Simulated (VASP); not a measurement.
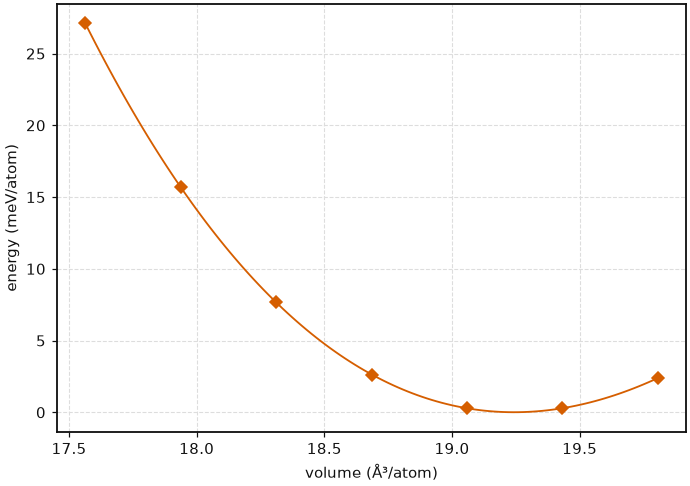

Plotted: energy against volume for Ga, space group Cmcm (No. 63).

Starting cell:
```yaml
crystal:
  lattice:
    - [1.45000, -4.06500, 0.00000]
    - [1.45000, 4.06500, 0.00000]
    - [0.00000, 0.00000, 3.17000]
  atoms:
    - { symbol: Ga, position: [0.13300, 0.86700, 0.75000] }
    - { symbol: Ga, position: [0.86700, 0.13300, 0.25000] }
```

How it was computed, with VASP 6.6.1: plane-wave DFT, no spin polarisation; energies at scaled volumes of the given cell, shape and fractions fixed, counted from the fit's minimum, third-order Birch-Murnaghan fit. Level: PBE.

k mesh 10×10×8; occupations Fermi–Dirac; smearing width 0.05 eV; potentials VASP PAW PBE potentials, recommended; wave cutoff 520 eV.

From this curve and the settings, what does the calculation give for the pressure at the same points?

The pressure falls from 5.65 GPa at volume 17.56 Å³/atom to −1.32 GPa at 19.81 Å³/atom, and changes sign near 19.24 Å³/atom.

| volume (Å³/atom) | pressure (GPa) |
| --- | --- |
| 17.56 | 5.65 |
| 17.94 | 4.13 |
| 18.31 | 2.76 |
| 18.68 | 1.55 |
| 19.06 | 0.47 |
| 19.43 | −0.48 |
| 19.81 | −1.32 |

Limits of the calculation: the atomic fractions, and in a volume scan the shape, are frozen while scaling, which makes layered, chain and framework solids too stiff.

Wall time of the runs with 2 atoms in the input: PBE single point, 67 s; PBE equation of state (7 runs), 65 s to 8.9 min each. They ran on one MPI rank of Intel Xeon Platinum 8488C (Sapphire Rapids). Launch command: `mpirun -np 1 vasp_std > vasp.out`. The times give a sense of scale, and aren't a controlled comparison. The hosts were shared with other jobs, which can slow a run.
